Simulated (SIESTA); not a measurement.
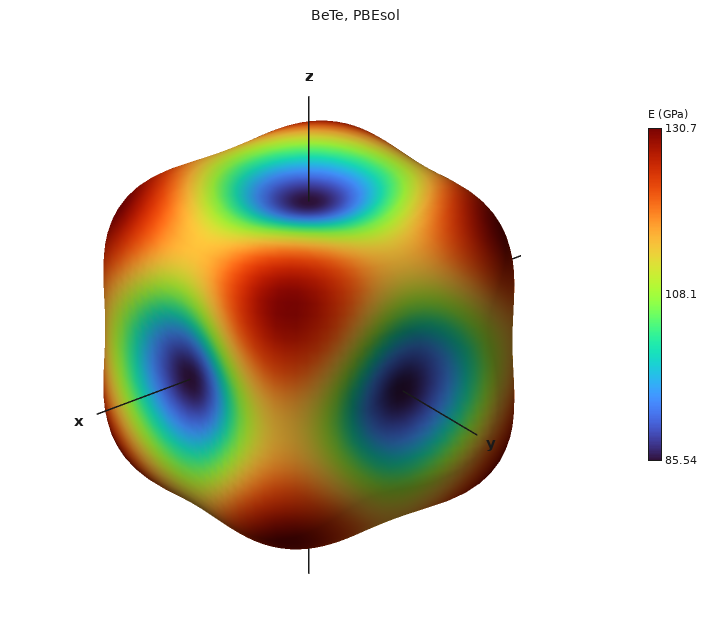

Figure. Young's modulus as a surface whose radius and colour give its value in each direction for BeTe, space group F-43m (No. 216).

Over all directions E runs from 86 to 131 GPa, a ratio of 1.53. E is 86 GPa along x, y and z alike, and 131 GPa along the body diagonal x + y + z. The Hill averages are K = 69 GPa and G = 45 GPa; K/G = 1.52.

Calculation (SIESTA 5.4.2): DFT in numerical atomic orbitals with pseudopotentials, no spin polarisation; elastic constants in Voigt order on the axes of the given cell. Level: PBEsol.

k mesh 6×6×6; occupations Fermi–Dirac; smearing width 0.05 eV; potentials PseudoDojo 0.4 standard, converted to PSML, two zetas on semicore shells; program settings basis DZP, mesh cutoff 800 Ry.

Starting cell:
```yaml
crystal:
  lattice:
    - [0.00017, 2.80749, 2.80749]
    - [2.80749, 0.00017, 2.80749]
    - [2.80749, 2.80749, 0.00017]
  atoms:
    - { symbol: Te, position: [0.75000, 0.75000, 0.75000] }
    - { symbol: Be, position: [0.00000, 0.00000, 0.00000] }
```

Keep in mind: mulliken charges of long orbitals; short basis over semicore shells.

Timing: the PBEsol elastic-constant run behind this (2 atoms in its input) took 13 min of wall time on one thread of Intel Xeon Platinum 8375C (Ice Lake). The host was shared with other jobs, which can slow a run.
